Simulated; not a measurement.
Structure data:

```yaml
crystal:
  lattice:
    - [2.65853, 0.00000, 0.00000]
    - [1.32927, 3.35363, 0.00000]
    - [1.32927, 0.00000, 3.35363]
  atoms:
    - { symbol: Si, position: [0.96743, 0.25000, 0.33946] }
    - { symbol: Si, position: [0.03257, 0.75000, 0.66054] }
```

Work out the structure from the coordinates.

The element is silicon. The atoms follow space group P-1 (No. 2); the Bravais lattice is primitive triclinic. The cell holds two atoms. The Si atoms are each bonded to three Si in a trigonal pyramidal arrangement at 1.99 to 2.43 Å. The contacts within bonding distance build Si layers parallel to (001).

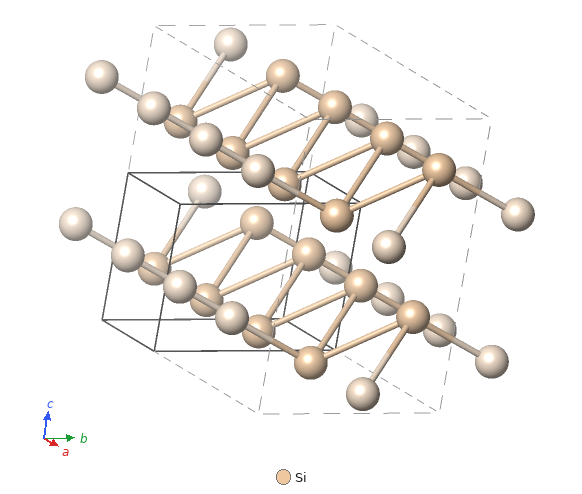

The figure gives a ball-and-stick picture of the atoms, viewed slightly off an axis. A 3×1×2 array of cells is drawn; the conventional unit cell has the solid edges. Bonded atoms from the next cells complete the picture, in fainter colours. Colours: silicon light orange.

Source of the structure: a structure listed in the Materials Project. The cell was then strained or its atoms displaced on purpose. The program was used for an electronic-structure calculation on it.

At this level of theory the cell isn't at rest (compressed, at 25 GPa and forces up to 6.8 eV/Å), so its distances can differ from those at equilibrium, the more so the softer the solid.

Timing: the PBE single point behind this (2 atoms in its input) took 2.9 min on one thread of AMD EPYC (Zen 3), with a peak memory of 1.3 GiB. Command: `dft run input.yaml --threads 1 --pin off --max-ram 2560MiB --backend cpu --events-out ev --progress --plain --runs-dir out`. The host was shared, so the time is rough. The program was a development build.
